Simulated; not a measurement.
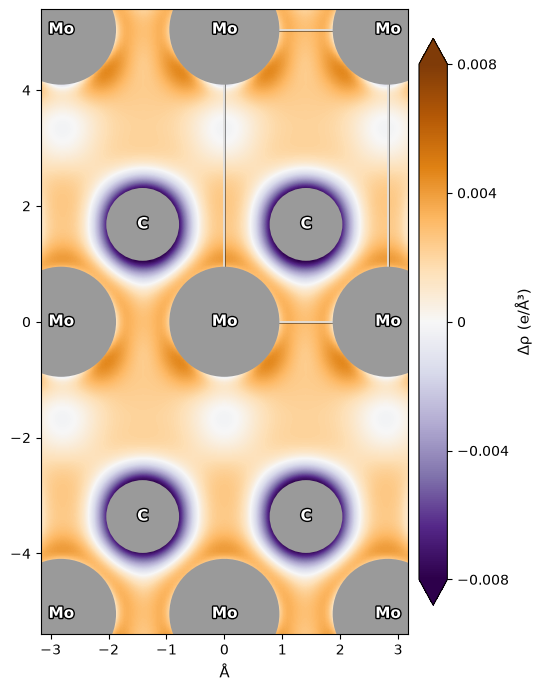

MoC: difference of two self-consistent densities at the same geometry, ρ(PBEsol) − ρ(PBE), on the (110) plane of the conventional cell. Grey discs cover the cores, where the PAW densities can't be compared. Cores are masked to 1.0 Å (Mo) and 0.6 Å (C).

Space group P-6m2. The cell comes from a database of computed structures, not from a measurement.

Both runs: unnamed code, scalar-relativistic, plane waves and PAW, same cutoff, k-points and PAW files (made with PBE).

```
Mo C
1.0
     2.91199    0.00000    0.00000
    -1.45600    2.52186    0.00000
     0.00000    0.00000    2.82038
Mo C
1 1
Direct
  0.00000 0.00000 0.00000
  0.33333 0.66667 0.50000
```

**How does the change of level move the electrons?**

Against PBE, and outside the masked cores, the largest gain, 0.004 e/Å³, lies 1.1 Å from a molybdenum nucleus and 1.6 Å from a carbon one, and the largest loss lies at the edge of the masked core of C.
- Bader charges are Mo +1.27 and C −1.27 e with PBE and Mo +1.25 and C −1.25 e with PBEsol.
- At this volume the pressure is 2 GPa with PBE and −7 GPa with PBEsol.

Time and hardware: of two timed runs behind this (inputs of 2 atoms), the shorter took 21 s of wall time and the longer 22 s, on one thread of Intel Xeon Platinum 8259CL (Skylake/Cascade Lake). The hosts were shared, and the program was a development build.
